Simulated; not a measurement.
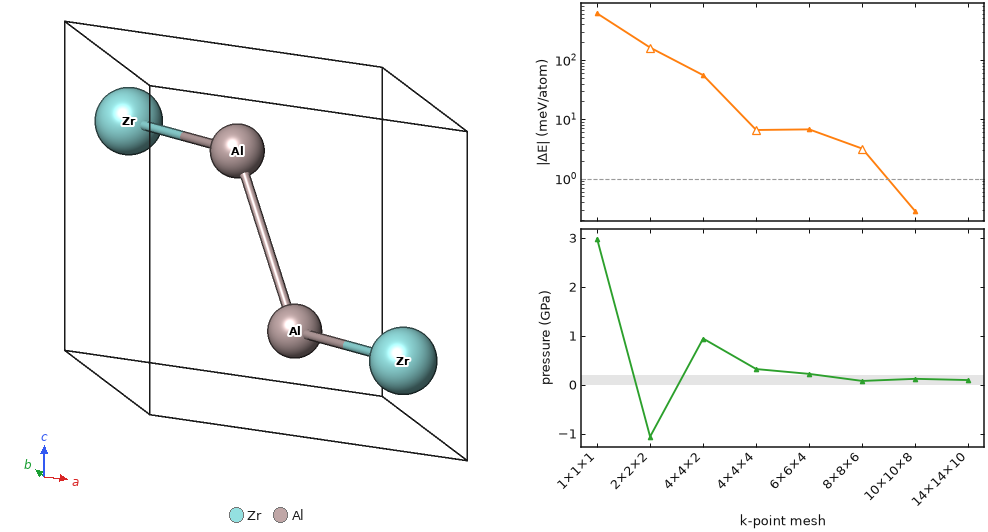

Beside the plot: the structure.

One cell, run at 8 values of the k-point mesh.
- system: ZrAl (Cmcm, 4 atoms in the cell)
- method: DFT r2SCAN, scalar-relativistic, plane waves, PAW; cutoff 500 eV, Gaussian smearing of 0.1 eV
ΔE is the free energy less its value at the densest setting, 14×14×10.
Dashed lines or grey bands mark the tolerance: 1 meV/atom and 0.1 GPa.
On logarithmic panels, open markers lie below the reference value and filled ones above.

From which setting is the free energy converged to 1 meV/atom?

The free energy is within 1 meV/atom of the densest setting's value from 10×10×8 on. It is off by 610 meV/atom at 1×1×1, 6.6 meV/atom at 4×4×4 and 3.2 meV/atom at 8×8×6. The system is metallic at this level, and the Fermi surface makes the k-point sum converge slowly and unevenly.

How does the pressure behave (tolerance 0.1 GPa)?

The pressure is within 0.1 GPa of the densest setting's value from 8×8×6 on. It is 3.0 GPa at 1×1×1, 0.9 GPa at 4×4×2, 0.2 GPa at 6×6×4 and 0.1 GPa at 14×14×10.

Time and hardware: 8 timed runs behind this (r2SCAN single point; inputs of 4 atoms) needed 3 to 35 s of wall time each (median 4.8 s), on 2 threads (processor not recorded). The program was a development build.
